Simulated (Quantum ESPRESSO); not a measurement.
**Co: single-point calculation (part 2 of 2)**

Continued. System: Co (P6₃/mmc, 2 atoms in the cell). Method: Kohn-Sham DFT of a periodic cell, PBE with D3(BJ), DFT+U, SPMS 1.0 PBE, spin-polarised (Quantum ESPRESSO 7.5); cutoff 952.4 eV, 8×8×5 k-mesh, fermi-dirac of 0.05 eV, collinear spins. The structure derives from a Materials Project entry.

Output, continued:
```
     total energy              =    -566.42438320 Ry
     estimated scf accuracy    <       0.00005225 Ry

     total magnetization       =    -3.23 Bohr mag/cell
     absolute magnetization    =     3.62 Bohr mag/cell

     iteration #  8     ecut=    70.00 Ry     beta= 0.30
     RMM-DIIS diagonalization
     ethr =  1.54E-07,  avg # of iterations =  2.6

     total energy              =    -566.42439774 Ry
     estimated scf accuracy    <       0.00001628 Ry

     total magnetization       =    -3.23 Bohr mag/cell
     absolute magnetization    =     3.63 Bohr mag/cell

     iteration #  9     ecut=    70.00 Ry     beta= 0.30
     RMM-DIIS diagonalization
     ethr =  4.79E-08,  avg # of iterations =  2.6

     total energy              =    -566.42440010 Ry
     estimated scf accuracy    <       0.00000339 Ry

     total magnetization       =    -3.23 Bohr mag/cell
     absolute magnetization    =     3.63 Bohr mag/cell

     iteration # 10     ecut=    70.00 Ry     beta= 0.30
     Davidson diagonalization with overlap
     ethr =  9.96E-09,  avg # of iterations =  2.0

     total energy              =    -566.42440089 Ry
     estimated scf accuracy    <       0.00000102 Ry

     total magnetization       =    -3.23 Bohr mag/cell
     absolute magnetization    =     3.64 Bohr mag/cell

     iteration # 11     ecut=    70.00 Ry     beta= 0.30
     RMM-DIIS diagonalization
     ethr =  3.00E-09,  avg # of iterations =  2.5

     total energy              =    -566.42440151 Ry
     estimated scf accuracy    <       0.00000023 Ry

     total magnetization       =    -3.23 Bohr mag/cell
     absolute magnetization    =     3.64 Bohr mag/cell

     iteration # 12     ecut=    70.00 Ry     beta= 0.30
     RMM-DIIS diagonalization
     ethr =  6.85E-10,  avg # of iterations =  2.7

     total energy              =    -566.42440160 Ry
     estimated scf accuracy    <       0.00000005 Ry

     total magnetization       =    -3.23 Bohr mag/cell
     absolute magnetization    =     3.64 Bohr mag/cell

     iteration # 13     ecut=    70.00 Ry     beta= 0.30
     RMM-DIIS diagonalization
     ethr =  1.58E-10,  avg # of iterations =  2.6

     total energy              =    -566.42440162 Ry
     estimated scf accuracy    <       0.00000007 Ry

     total magnetization       =    -3.23 Bohr mag/cell
     absolute magnetization    =     3.64 Bohr mag/cell

     iteration # 14     ecut=    70.00 Ry     beta= 0.30
     RMM-DIIS diagonalization
     ethr =  1.58E-10,  avg # of iterations =  2.5

     total energy              =    -566.42440164 Ry
     estimated scf accuracy    <          7.8E-09 Ry

     total magnetization       =    -3.23 Bohr mag/cell
     absolute magnetization    =     3.64 Bohr mag/cell

     iteration # 15     ecut=    70.00 Ry     beta= 0.30
     Davidson diagonalization with overlap
     ethr =  2.30E-11,  avg # of iterations =  2.0

     total energy              =    -566.42440164 Ry
     estimated scf accuracy    <          3.7E-09 Ry

     total magnetization       =    -3.23 Bohr mag/cell
     absolute magnetization    =     3.64 Bohr mag/cell

     iteration # 16     ecut=    70.00 Ry     beta= 0.30
     RMM-DIIS diagonalization
     ethr =  1.10E-11,  avg # of iterations =  2.5

     total energy              =    -566.42440164 Ry
     estimated scf accuracy    <          6.7E-10 Ry

     total magnetization       =    -3.23 Bohr mag/cell
     absolute magnetization    =     3.64 Bohr mag/cell

     iteration # 17     ecut=    70.00 Ry     beta= 0.30
     RMM-DIIS diagonalization
     ethr =  1.97E-12,  avg # of iterations =  2.5
```

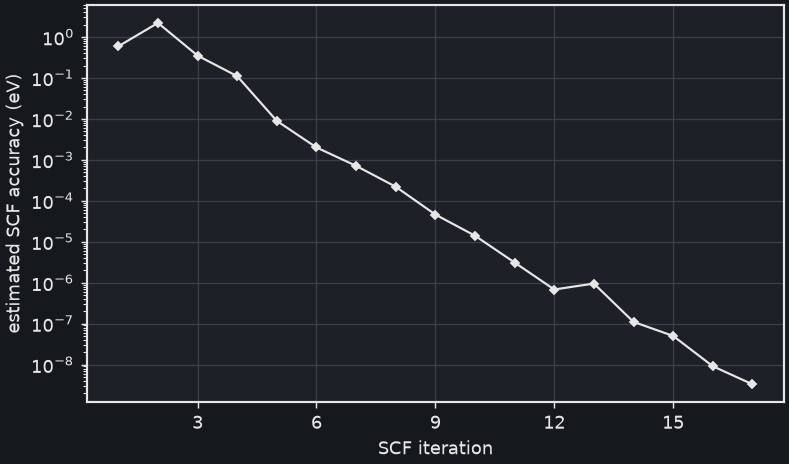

Convergence of the self-consistent field: estimated SCF accuracy against the iteration. The field takes 17 iterations in all.

```
     Magnetic moment per site  (integrated on atomic sphere of radius R)
     atom   1 (R=0.411)  charge= 15.6177  magn= -1.7076
     atom   2 (R=0.411)  charge= 15.6177  magn= -1.7076

     End of self-consistent calculation

     =================== HUBBARD OCCUPATIONS ===================
     ------------------------ ATOM    1 ------------------------
     Tr[ns(  1)] (up, down, total) =   3.28985  4.85949  8.14934
     Atomic magnetic moment for atom   1 =  -1.56964
     SPIN  1
     eigenvalues:
       0.646  0.646  0.663  0.663  0.671
     eigenvectors (columns):
       0.000 -0.000 -0.000 -0.000  1.000
      -0.956  0.292 -0.000  0.000  0.000
       0.292  0.956  0.000  0.000  0.000
      -0.000 -0.000  0.861 -0.508  0.000
      -0.000 -0.000  0.508  0.861  0.000
     occupation matrix ns (before diag.):
       0.671  0.000  0.000  0.000  0.000
       0.000  0.646  0.000 -0.000 -0.000
       0.000  0.000  0.646  0.000  0.000
       0.000 -0.000  0.000  0.663 -0.000
       0.000 -0.000  0.000 -0.000  0.663
     SPIN  2
     eigenvalues:
       0.969  0.970  0.970  0.975  0.975
     eigenvectors (columns):
       1.000 -0.000  0.000  0.000 -0.000
      -0.000 -0.000 -0.000  0.956 -0.292
      -0.000  0.000 -0.000 -0.292 -0.956
      -0.000 -0.894 -0.448 -0.000 -0.000
      -0.000 -0.448  0.894 -0.000 -0.000
     occupation matrix ns (before diag.):
       0.969  0.000  0.000  0.000  0.000
       0.000  0.975  0.000 -0.000 -0.000
       0.000  0.000  0.975  0.000  0.000
       0.000 -0.000  0.000  0.970 -0.000
       0.000 -0.000  0.000 -0.000  0.970
     ------------------------ ATOM    2 ------------------------
     Tr[ns(  2)] (up, down, total) =   3.28986  4.85948  8.14934
     Atomic magnetic moment for atom   2 =  -1.56963
     SPIN  1
     eigenvalues:
       0.646  0.646  0.663  0.663  0.671
     eigenvectors (columns):
       0.000 -0.000 -0.000 -0.000  1.000
      -0.956  0.292 -0.000  0.000  0.000
       0.292  0.956  0.000  0.000  0.000
      -0.000 -0.000  0.861 -0.508  0.000
      -0.000 -0.000  0.508  0.861  0.000
     occupation matrix ns (before diag.):
       0.671  0.000  0.000  0.000  0.000
       0.000  0.646  0.000 -0.000 -0.000
       0.000  0.000  0.646  0.000  0.000
       0.000 -0.000  0.000  0.663 -0.000
       0.000 -0.000  0.000 -0.000  0.663
     SPIN  2
     eigenvalues:
       0.969  0.970  0.970  0.975  0.975
     eigenvectors (columns):
       1.000 -0.000  0.000  0.000 -0.000
      -0.000 -0.000 -0.000  0.956 -0.292
      -0.000  0.000 -0.000 -0.292 -0.956
      -0.000 -0.894 -0.448 -0.000 -0.000
      -0.000 -0.448  0.894 -0.000 -0.000
     occupation matrix ns (before diag.):
       0.969  0.000  0.000  0.000  0.000
       0.000  0.975  0.000 -0.000 -0.000
       0.000  0.000  0.975  0.000  0.000
       0.000 -0.000  0.000  0.970 -0.000
       0.000 -0.000  0.000 -0.000  0.970

     Number of occupied Hubbard levels =   16.2987

     Number of k-points >= 100: set verbosity='high' to print the bands.

     the Fermi energy is    20.9315 ev

!    total energy              =    -566.42440164 Ry
     estimated scf accuracy    <          2.4E-10 Ry
     smearing contrib. (-TS)   =      -0.00111150 Ry
     internal energy E=F+TS    =    -566.42329015 Ry

     The total energy is F=E-TS. E is the sum of the following terms:
     one-electron contribution =    -191.05851623 Ry
     hartree contribution      =     119.25815126 Ry
     xc contribution           =     -93.11482043 Ry
     ewald contribution        =    -401.63724088 Ry
     DFT-D3 Dispersion         =      -0.05626396 Ry
     Hubbard energy            =       0.18540009 Ry

     total magnetization       =    -3.23 Bohr mag/cell
     absolute magnetization    =     3.64 Bohr mag/cell

     convergence has been achieved in  17 iterations

     Forces acting on atoms (cartesian axes, Ry/au):

     atom    1 type  1   force =     0.00000000    0.00000000    0.00000000
     atom    2 type  2   force =     0.00000000    0.00000000    0.00000000

     Total force =     0.000000     Total SCF correction =     0.000000

     Computing stress (Cartesian axis) and pressure

          total   stress  (Ry/bohr**3)                   (kbar)     P=      -20.65
  -0.00009805   0.00000000  -0.00000000          -14.42        0.00       -0.00
   0.00000000  -0.00009805   0.00000000            0.00      -14.42        0.00
   0.00000000  -0.00000000  -0.00022501            0.00       -0.00      -33.10

=------------------------------------------------------------------------------=
   JOB DONE.
=------------------------------------------------------------------------------=
```

File pp_density.out:
```
This program is part of the open-source Quantum ESPRESSO suite
     for quantum simulation of materials; please cite
         "P. Giannozzi et al., J. Phys.:Condens. Matter 21 395502 (2009);
         "P. Giannozzi et al., J. Phys.:Condens. Matter 29 465901 (2017);
         "P. Giannozzi et al., J. Chem. Phys. 152 154105 (2020);
          URL
     in publications or presentations arising from this work. More details at

     ./tmp/pwscf.save/

     IMPORTANT: XC functional enforced from input :
     Exchange-correlation= PBE
                           (   1   4   3   4   0   0   0)
     Any further DFT definition will be discarded
     Please, verify this is what you really want

     G-vector sticks info
     --------------------
     sticks:   dense  smooth     PW     G-vecs:    dense   smooth      PW
     Sum         421     421    139                11405    11405    2177

     Using Slab Decomposition

     Calling punch_plot, plot_num =   0
     Writing data to file  density.dat
     Reading data from file  density.dat

     Writing data to be plotted to file density.cube
     Plot Type: 3D                     Output format: Gaussian cube

=------------------------------------------------------------------------------=
   JOB DONE.
=------------------------------------------------------------------------------=
```

File pp_potential.out:
```
This program is part of the open-source Quantum ESPRESSO suite
     for quantum simulation of materials; please cite
         "P. Giannozzi et al., J. Phys.:Condens. Matter 21 395502 (2009);
         "P. Giannozzi et al., J. Phys.:Condens. Matter 29 465901 (2017);
         "P. Giannozzi et al., J. Chem. Phys. 152 154105 (2020);
          URL
     in publications or presentations arising from this work. More details at

     ./tmp/pwscf.save/

     IMPORTANT: XC functional enforced from input :
     Exchange-correlation= PBE
                           (   1   4   3   4   0   0   0)
     Any further DFT definition will be discarded
     Please, verify this is what you really want

     G-vector sticks info
     --------------------
     sticks:   dense  smooth     PW     G-vecs:    dense   smooth      PW
     Sum         421     421    139                11405    11405    2177

     Using Slab Decomposition

     Calling punch_plot, plot_num =  11
     Writing data to file  potential.dat
     Reading data from file  potential.dat

     Writing data to be plotted to file potential.cube
     Plot Type: 3D                     Output format: Gaussian cube

=------------------------------------------------------------------------------=
   JOB DONE.
=------------------------------------------------------------------------------=
```

File pp_spin.out:
```
This program is part of the open-source Quantum ESPRESSO suite
     for quantum simulation of materials; please cite
         "P. Giannozzi et al., J. Phys.:Condens. Matter 21 395502 (2009);
         "P. Giannozzi et al., J. Phys.:Condens. Matter 29 465901 (2017);
         "P. Giannozzi et al., J. Chem. Phys. 152 154105 (2020);
          URL
     in publications or presentations arising from this work. More details at

     ./tmp/pwscf.save/

     IMPORTANT: XC functional enforced from input :
     Exchange-correlation= PBE
                           (   1   4   3   4   0   0   0)
     Any further DFT definition will be discarded
     Please, verify this is what you really want

     G-vector sticks info
     --------------------
     sticks:   dense  smooth     PW     G-vecs:    dense   smooth      PW
     Sum         421     421    139                11405    11405    2177

     Using Slab Decomposition

     Calling punch_plot, plot_num =   6
     Writing data to file  spin.dat
     Reading data from file  spin.dat

     Writing data to be plotted to file spin.cube
     Plot Type: 3D                     Output format: Gaussian cube

=------------------------------------------------------------------------------=
   JOB DONE.
=------------------------------------------------------------------------------=
```

File pp_elf.out:
```
This program is part of the open-source Quantum ESPRESSO suite
     for quantum simulation of materials; please cite
         "P. Giannozzi et al., J. Phys.:Condens. Matter 21 395502 (2009);
         "P. Giannozzi et al., J. Phys.:Condens. Matter 29 465901 (2017);
         "P. Giannozzi et al., J. Chem. Phys. 152 154105 (2020);
          URL
     in publications or presentations arising from this work. More details at

     ./tmp/pwscf.save/

     IMPORTANT: XC functional enforced from input :
     Exchange-correlation= PBE
                           (   1   4   3   4   0   0   0)
     Any further DFT definition will be discarded
     Please, verify this is what you really want

     G-vector sticks info
     --------------------
     sticks:   dense  smooth     PW     G-vecs:    dense   smooth      PW
     Sum         421     421    139                11405    11405    2177

     Using Slab Decomposition

     Calling punch_plot, plot_num =   8
     Message from routine do_elf_kin:
     elf/kin + US not fully implemented
     Writing data to file  elf.dat
     Reading data from file  elf.dat

     Writing data to be plotted to file elf.cube
     Plot Type: 3D                     Output format: Gaussian cube

=------------------------------------------------------------------------------=
   JOB DONE.
=------------------------------------------------------------------------------=
```

The run was set up as follows.

The input:
```
&CONTROL
  calculation = 'scf'
  prefix = 'pwscf'
  outdir = './tmp'
  pseudo_dir = './pseudo'
  tprnfor = .true.
  tstress = .true.
  disk_io = 'low'
/
&SYSTEM
  ibrav = 0
  nat = 2
  ntyp = 2
  ecutwfc = 70
  nbnd = 28
  occupations = 'smearing'
  smearing = 'fd'
  degauss = 0.00367493
  nspin = 2
  starting_magnetization(1) = -0.1165
  starting_magnetization(2) = -0.1376
  vdw_corr = 'grimme-d3'
  dftd3_version = 4
/
&ELECTRONS
  conv_thr = 4d-10
  electron_maxstep = 120
  mixing_beta = 0.3
  diagonalization = 'rmm-davidson'
/
ATOMIC_SPECIES
Co1   58.9332 27_Co_17_1.6_2.2_pbe_n_v1.0.upf
Co2   58.9332 27_Co_17_1.6_2.2_pbe_n_v1.0.upf
CELL_PARAMETERS angstrom
   2.4719999032    0.0000000000    0.0000000000
  -1.2359999516    2.1408147143    0.0000000000
   0.0000000000    0.0000000000    4.0211440800
ATOMIC_POSITIONS crystal
Co1    0.6666666667    0.3333333333    0.7500000000
Co2    0.3333333333    0.6666666667    0.2500000000
K_POINTS automatic
8 8 5 1 1 1
HUBBARD {atomic}
U Co1-3d 2.0
U Co2-3d 2.0
```

File pp_density.in:
```
&INPUTPP
  prefix = 'pwscf'
  outdir = './tmp'
  filplot = 'density.dat'
  plot_num = 0
/
&PLOT
  nfile = 1
  filepp(1) = 'density.dat'
  iflag = 3
  output_format = 6
  fileout = 'density.cube'
/
```

File pp_potential.in:
```
&INPUTPP
  prefix = 'pwscf'
  outdir = './tmp'
  filplot = 'potential.dat'
  plot_num = 11
/
&PLOT
  nfile = 1
  filepp(1) = 'potential.dat'
  iflag = 3
  output_format = 6
  fileout = 'potential.cube'
/
```

File pp_spin.in:
```
&INPUTPP
  prefix = 'pwscf'
  outdir = './tmp'
  filplot = 'spin.dat'
  plot_num = 6
/
&PLOT
  nfile = 1
  filepp(1) = 'spin.dat'
  iflag = 3
  output_format = 6
  fileout = 'spin.cube'
/
```

File pp_elf.in:
```
&INPUTPP
  prefix = 'pwscf'
  outdir = './tmp'
  filplot = 'elf.dat'
  plot_num = 8
/
&PLOT
  nfile = 1
  filepp(1) = 'elf.dat'
  iflag = 3
  output_format = 6
  fileout = 'elf.cube'
/
```

Launch command:
```bash
OMP_NUM_THREADS=1 pw.x -in pw.in > pw.out
OMP_NUM_THREADS=1 pp.x -in pp_density.in > pp_density.out
OMP_NUM_THREADS=1 pp.x -in pp_potential.in > pp_potential.out
OMP_NUM_THREADS=1 pp.x -in pp_spin.in > pp_spin.out
OMP_NUM_THREADS=1 pp.x -in pp_elf.in > pp_elf.out
```

Summary:

```csv
quantity,value
outcome,converged
space group (tolerance 0.01 Å),P6₃/mmc (194)
electrons treated,34
free energy,−7706.5966 eV
Fermi energy,20.931 eV
gap on the k-point mesh,none (metallic)
net moment of the cell,−3.23 μB
integrated absolute moment,3.64 μB
pressure,−2.06 GPa
largest force (length of the vector),under 0.001 eV/Å
hardware,"1 thread of INTEL XEON PLATINUM @ 2.10GHz (Emerald Rapids), 24 GiB of memory available, shared host"
wall time,58 s
peak memory,0.15 GiB
```

Notes:

Settings noted for this run: kshift set to [1, 1, 1]; diagonalization set to rmm-davidson. Points of doubt noted for this run: coarse mesh.
